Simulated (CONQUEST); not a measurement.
# A series of single points on Ir$_{2}$P

System: Ir$_{2}$P (6 atoms in the cell).
Method: Kohn-Sham DFT of a periodic cell, PBE, PseudoDojo NC PBE, no spin polarisation (CONQUEST 1.3).

The 7 runs differ only in the geometry, by an even scaling of the cell at fixed fractional positions. The structure derives from an entry of the Crystallography Open Database.

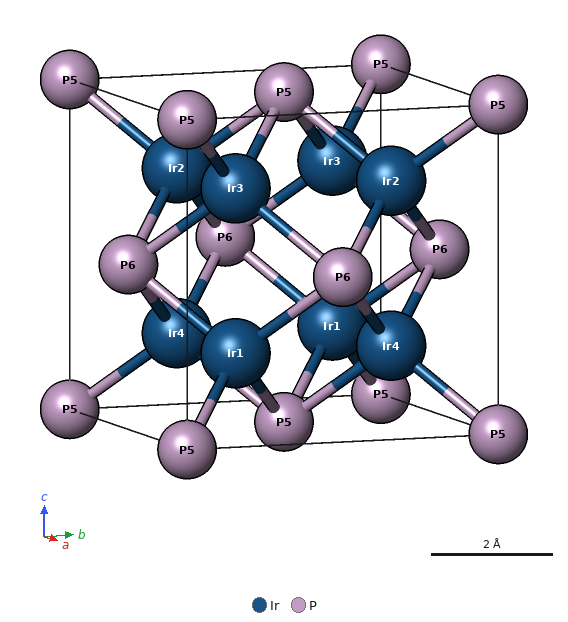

Figure 1. The structure of run 4 (ball-and-stick view of the cell 2 times as large as that of the calculation, set on its symmetry axes, seen slightly off an axis; atoms are numbered from 1 in the order of the input).

## Input of run 4
```
IO.Title PIr2
IO.Coordinates coords.dat
IO.FractionalAtomicCoords T
IO.Iprint 2
IO.Iprint_init 1
General.NumberOfSpecies 2
General.PseudopotentialType hamann
AtomMove.TypeOfRun static
AtomMove.FullStress T
Grid.PointsAlongX 40
Grid.PointsAlongY 40
Grid.PointsAlongZ 60
DM.SolutionMethod diagon
Diag.MPMesh T
Diag.GammaCentred T
Diag.MPMeshX 7
Diag.MPMeshY 7
Diag.MPMeshZ 5
Diag.kT 0.00183747
minE.SCTolerance 1e-6
SC.MaxIters 100
IO.AtomChargeOutput T
%block ChemicalSpeciesLabel
1 192.220 Ir
2 30.970 P
%endblock
```

Command:
```bash
Conquest
```

Lattice vectors (Å) and fractional positions of run 4:
```
   3.913836    0.000000    0.000000
   0.000000    3.913836    0.000000
   0.000000    0.000000    5.535000
Ir  0.000000  0.500000  0.250000
Ir  0.500000  0.000000  0.750000
Ir  0.000000  0.500000  0.750000
Ir  0.500000  0.000000  0.250000
P   0.000000  0.000000  0.000000
P   0.500000  0.500000  0.500000
```

Run 3 has the same physical settings and fractional positions; its lattice vectors (Å) are:
```
   3.887568    0.000000    0.000000
   0.000000    3.887568    0.000000
   0.000000    0.000000    5.497851
```

## Results, with one run withheld

| run | volume per atom (Å³) | free energy per atom, from the lowest run given (meV) | pressure (GPa) |
| --- | --- | --- | --- |
| 1 | 13.283 | 180.67 | 40.27 |
| 2 | 13.566 | 117.14 | 32.01 |
| 3 | 13.848 | ? | ? |
| 4 | 14.131 | 34.42 | 15.63 |
| 5 | 14.414 | 12.42 | 9.33 |
| 6 | 14.696 | 1.25 | 3.48 |
| 7 | 14.979 | 0.00 | −1.80 |

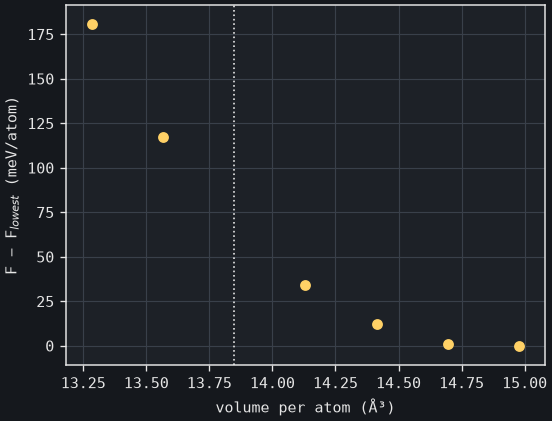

Figure 2. Free energy per atom of the runs given; the dotted line marks run 3.

Fit the runs given and predict run 3.

A cubic polynomial in V^(−2/3) (the Birch–Murnaghan form), fitted to the 6 runs given, misses them by at most 0.09 meV per atom. With x = V^(−2/3) − 0.17088 Å⁻², it reads F = 32.008 + 11853 x + 1.0893e+06 x² + 2.2975e+06 x³ (meV per atom). At run 3 it gives 69.01 meV per atom, and the run itself gives 68.31. The slope of the fit gives a pressure −dF/dV of 23.29 GPa there, and the run prints 23.28 GPa. The fit has its minimum at 14.874 Å³ per atom, where V d²F/dV² gives 275 GPa: the bulk modulus at this level, since symmetry fixes the shape and the positions.

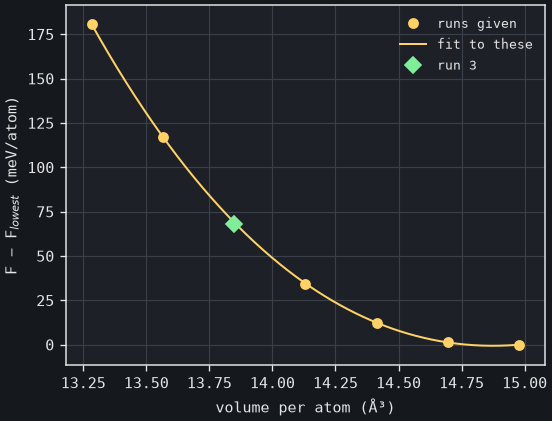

Figure 3. The fit and the withheld run.

## Some lines of the output (run 3)
```
[...]
          DFT Total Energy                 :      -474.481560876778076 Ha
          Free Energy (E-TS)               :      -474.484217360828325 Ha
          DFT Total Energy                 :      -474.482552731585770 Ha
          Free Energy (E-TS)               :      -474.483610303573357 Ha
          DFT Total Energy                 :      -474.482085224178547 Ha
          Free Energy (E-TS)               :      -474.483220400245727 Ha
          DFT Total Energy                 :      -474.482860758510128 Ha
          Free Energy (E-TS)               :      -474.483219954261131 Ha
          DFT Total Energy                 :      -474.482860870313516 Ha
          Free Energy (E-TS)               :      -474.483219931093629 Ha
          DFT Total Energy                 :      -474.482860819828375 Ha
      | Free Energy as E-TS      =      -474.483219931093629 Ha
      |* DFT total energy        =      -474.482860819828375 Ha
    force: Average pressure:     23.28409524 GPa
```

Notes: Spin–orbit coupling is left out, which matters for Ir. With a small basis of atomic orbitals these values can differ much from converged plane-wave results.

Time and hardware: 7 timed runs behind this (PBE equation of state) took 2.2 to 2.5 min of wall time each (median 2.3 min), on one thread of Intel Xeon Platinum 8259CL (Skylake/Cascade Lake). The hosts were shared with other jobs, which can slow a run.
